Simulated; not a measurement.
Given this structure:

```
CELL_PARAMETERS angstrom
3.55881 0.00000 0.00000
0.00000 3.55881 0.00000
0.00000 0.00000 3.55881
ATOMIC_POSITIONS crystal
Cu 0.00000 0.50000 0.50000
Cu 0.50000 0.00000 0.50000
Cu 0.50000 0.50000 0.00000
Pt 0.00000 0.00000 0.00000
```

> Give a crystallographic description of this input.

It has the composition Cu$_{3}$Pt. Its lattice is primitive cubic, its space group Pm-3m (No. 221). Type of structure: Cu₃Au (L1₂) type. It has 4 atoms to the cell (3 Cu, 1 Pt). Around each Cu lie eight Cu and four Pt in a cuboctahedral arrangement (2.52 Å to Cu, 2.52 Å to Pt). Each Pt has twelve Cu in a cuboctahedral arrangement at 2.52 Å. The bonds build a three-dimensional framework.

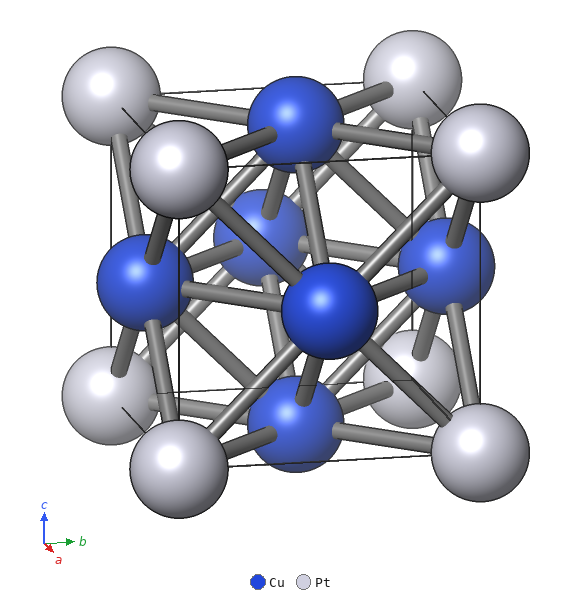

Drawn in the ball-and-stick manner and seen slightly off an axis. Lines trace the edges of the conventional unit cell. Colours: copper blue, platinum light grey.

The starting point was a structure as deposited in the Crystallography Open Database. It was relaxed with DFT LDA, scalar-relativistic, plane waves, PAW under a constraint or pressure on the cell, so some stress remains.

At this level of theory the run's own cell isn't at rest (compressed, at 15 GPa), so its distances can differ from those at equilibrium, the more so the softer the solid.

The LDA cell relaxation behind this (4 atoms in its input) took 69 s of wall time on one thread of Intel Xeon Platinum 8259CL (Skylake/Cascade Lake), with a peak memory of 0.5 GiB. Launch command: `dft run input.yaml --threads 1 --pin off --max-ram 3072MiB --backend cpu --events-out ev --progress --plain --runs-dir out`. The host was shared with other jobs. The program was a development build.
